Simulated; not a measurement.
**TbCu: density, localisation and related maps**

```yaml
crystal:
  lattice:
    - [3.40880, 0.00000, 0.00000]
    - [0.00000, 3.40880, 0.00000]
    - [0.00000, 0.00000, 3.40880]
  atoms:
    - { symbol: Tb, position: [0.50000, 0.50000, 0.50000] }
    - { symbol: Cu, position: [0.00000, 0.00000, 0.00000] }
```

Space group Pm-3m; a structure from a database of computed crystals, not necessarily the ambient phase; computed pressure about 5 GPa in this cell; the SCF solution may not be the lowest one; no Hubbard U on the f states and no spin–orbit coupling; the program warned that a lower state may break the symmetry; spin-polarised.

Method: Kohn-Sham DFT of a periodic cell, PBE, built-in PAW.

In a PAW calculation such maps are meaningful between the atoms, not at the nuclei.

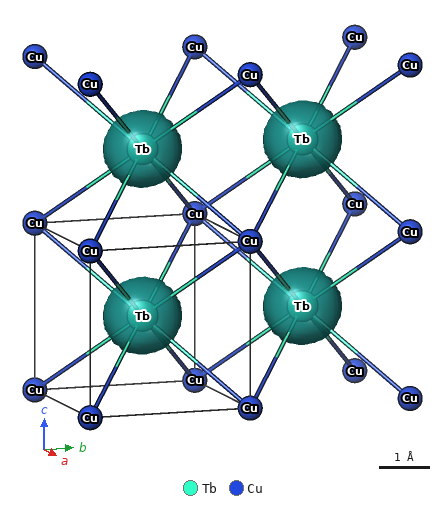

Figure 1. Isosurfaces of the spin density at +0.4 (teal) and −0.4 e/Å³ (pink), seen slightly off an axis. Sticks mark near contacts.

Question: Where is the spin, and how is it ordered?

Answer: The spin density sits on Tb: +5.8 μB in one cell of 2 atoms: parallel moments, as they must be, since the calculation's own cell holds one magnetic site. The cell of the calculation (2 atoms) carries 5.9 μB of net spin moment. Only one sign reaches the isovalue.

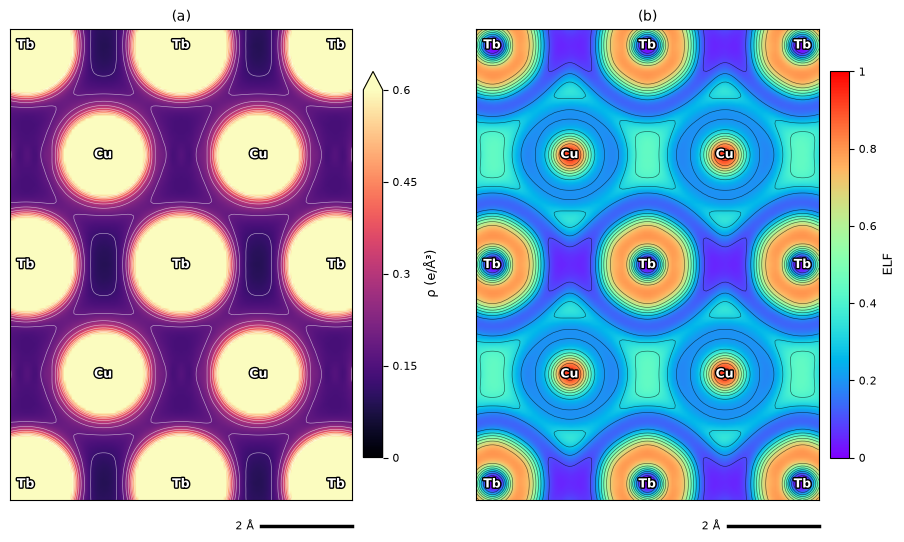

Figure 2. (a) valence charge density (pseudo); (b) ELF on the (011) plane of the conventional cell.

Question: What do the fields say about this system?

Answer:
- The plane passes through Tb and Cu nuclei.
- Tb–Cu (2.95 Å): ρ is about 0.19 e/Å³ halfway; the ELF is about 0.15 at the midpoint; no localised pair shows between them.
- Between the atoms the lowest density in this plane is 0.09 e/Å³.
- The features right at Tb and Cu lie inside the PAW spheres, where the map follows smoothed inner orbitals and isn't to be read closely.

Cost: the PBE single point behind this (2 atoms in its input) needed 20 s on 2 threads of AMD EPYC 7B13 (Zen 3), with a peak memory of 0.49 GiB. Launch command: `dft run input.yaml --threads 2 --pin off --max-ram 5120MiB --backend cpu --events-out ev --progress --plain --runs-dir out`. The host was shared, and the program was a development build.
